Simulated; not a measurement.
```yaml
crystal:
  lattice:
    - [3.97328, 0.00000, 0.00000]
    - [-1.98664, 3.44096, 0.00000]
    - [0.00000, 0.00000, 28.40833]
  atoms:
    - { symbol: Se, position: [0.00000, 0.00000, 0.26401] }
    - { symbol: In, position: [0.66667, 0.33333, 0.30858] }
    - { symbol: In, position: [0.66667, 0.33333, 0.40511] }
    - { symbol: Se, position: [0.00000, 0.00000, 0.44974] }
    - { symbol: Se, position: [0.66667, 0.33333, 0.55026] }
    - { symbol: In, position: [0.33333, 0.66667, 0.59483] }
    - { symbol: In, position: [0.33333, 0.66667, 0.69136] }
    - { symbol: Se, position: [0.66667, 0.33333, 0.73599] }
```

Computed with DFT LDA, scalar-relativistic, plane waves, PAW.

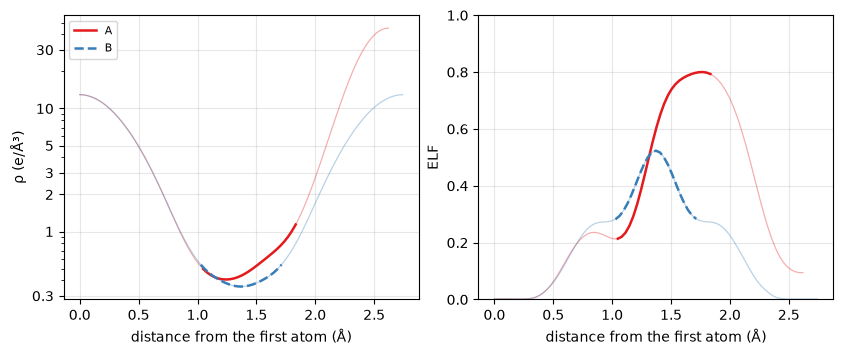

InSe (slab). Valence electron density and ELF along straight lines between neighbouring atoms. Thin, pale parts lie inside the atomic spheres.

In a PAW calculation such maps are meaningful between the atoms, not at the nuclei.

Question: Which curve belongs to which contact (In–In and In–Se)? The first atom named is at distance zero.

Answer: Curve A: In–Se (2.62 Å): the density is about 0.42 e/Å³ at the midpoint; the ELF is about 0.50 at the midpoint. Curve B: In–In (2.74 Å): ρ at the midpoint is about 0.36 e/Å³; the ELF reaches about 0.50 near the midpoint.

The LDA single point behind this (8 atoms in its input) needed 5.3 s (wall time) on 4 threads of Intel Xeon 6975P-C (Granite Rapids), with a peak memory of 0.95 GiB. The command was `dft run input.yaml --threads 4 --pin off --max-ram 8192MiB --backend cpu --events-out ev --progress --plain --runs-dir out`. The host was shared with other jobs. The program was a development build.
